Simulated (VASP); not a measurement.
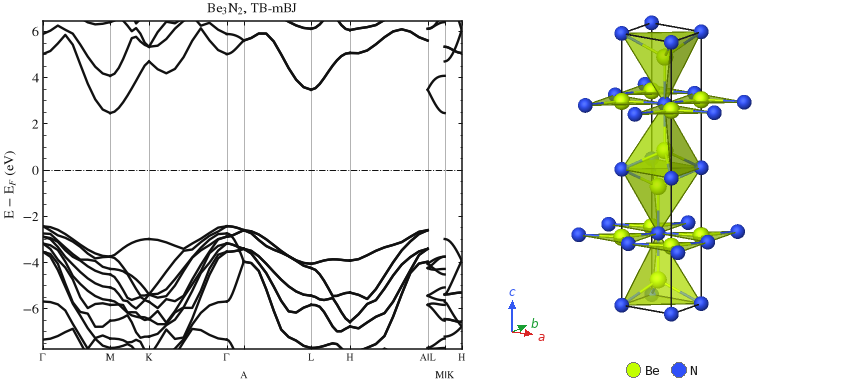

Band structure, beside the structure. Energies are counted from the Fermi level, put mid-gap where there is a gap.

The VASP input:

POSCAR:
```
Be3N2
1.0
    2.8389500000      0.0000000000      0.0000000000
   -1.4194700000      2.4586000000      0.0000000000
    0.0000000000      0.0000000000      9.7170500000
Be N
6 4
Direct
    0.3333300000      0.6666700000      0.0782400000
    0.6666700000      0.3333300000      0.5782400000
    0.6666700000      0.3333300000      0.9217600000
    0.3333300000      0.6666700000      0.4217600000
    0.0000000000      1.0000000000      0.2500000000
    0.0000000000      0.0000000000      0.7500000000
    0.0000000000      0.0000000000      0.0000000000
    0.0000000000      0.0000000000      0.5000000000
    0.3333300000      0.6666700000      0.2500000000
    0.6666700000      0.3333300000      0.7500000000
```

INCAR.step1:
```
ALGO = Normal
EDIFF = 1E-5
ENCUT = 520
GGA = PE
ISIF = 2
ISMEAR = 0
LASPH = True
LCHARG = False
LREAL = False
LWAVE = True
NBANDS = 27
NELM = 100
PREC = Accurate
SIGMA = 0.02
```

INCAR.step2:
```
ALGO = Normal
EDIFF = 1E-7
ENCUT = 520
ISIF = 2
ISMEAR = 0
ISTART = 1
LASPH = True
LCHARG = False
LREAL = False
LWAVE = False
METAGGA = MBJ
NBANDS = 27
NELM = 100
PREC = Accurate
SIGMA = 0.02
```

KPOINTS:
```
k-points
0
Gamma
  9 9 2
```

KPOINTS_OPT:
```
path GMKGALHA,LM,KH
10
line-mode
reciprocal
 0.0000000000  0.0000000000  0.0000000000  G
 0.5000000000  0.0000000000  0.0000000000  M

 0.5000000000  0.0000000000  0.0000000000  M
 0.3333333333  0.3333333333  0.0000000000  K

 0.3333333333  0.3333333333  0.0000000000  K
 0.0000000000  0.0000000000  0.0000000000  G

 0.0000000000  0.0000000000  0.0000000000  G
 0.0000000000  0.0000000000  0.5000000000  A

 0.0000000000  0.0000000000  0.5000000000  A
 0.5000000000  0.0000000000  0.5000000000  L

 0.5000000000  0.0000000000  0.5000000000  L
 0.3333333333  0.3333333333  0.5000000000  H

 0.3333333333  0.3333333333  0.5000000000  H
 0.0000000000  0.0000000000  0.5000000000  A

 0.5000000000  0.0000000000  0.5000000000  L
 0.5000000000  0.0000000000  0.0000000000  M

 0.3333333333  0.3333333333  0.0000000000  K
 0.3333333333  0.3333333333  0.5000000000  H
```

System: Be$_{3}$N$_{2}$, space group P6_3/mmc, 10 atoms in the cell.

Computed with VASP 6.6.1: TB-mBJ, VASP PAW PBE potentials, release 64 (Be, N), no spin polarisation, no spin-orbit coupling, 9×9×2 k mesh, 520 eV cutoff.

What does the band structure say about the gap?

Answer. The bands leave a gap. The gap along this path is 4.89 eV and indirect, from the valence-band top at Γ to the conduction-band bottom at M; the smallest direct gap is 6.20 eV, between M and K.

How many bands meet at the valence-band top?

Answer. Two bands meet at the valence-band top at Γ: it is doubly degenerate (spin aside).

What are the direct gaps at A, L and Γ?

Answer. The direct gaps are 8.21 eV at A, 7.53 eV at L and 7.45 eV at Γ.

How much do the top valence band and the lowest conduction band disperse along the path?

Answer. The top valence band spans 1.6 eV and the lowest conduction band 3.7 eV.

The PAW data sets were made with another functional. This is a model potential built to give gaps, with no total energy. The cell comes from a database of computed structures, and whether it is the stable form of this composition wasn't checked. The cell was derived from a database entry in an earlier step, so it needn't be the measured one.

Time and hardware: the TB-mBJ band structure behind this (10 atoms in its input) took 4.6 min of wall time on one MPI rank of Intel Xeon 6975P-C (Granite Rapids). Command: `mpirun -np 1 vasp_std > vasp.out`. The host was shared with other jobs, which can slow a run.
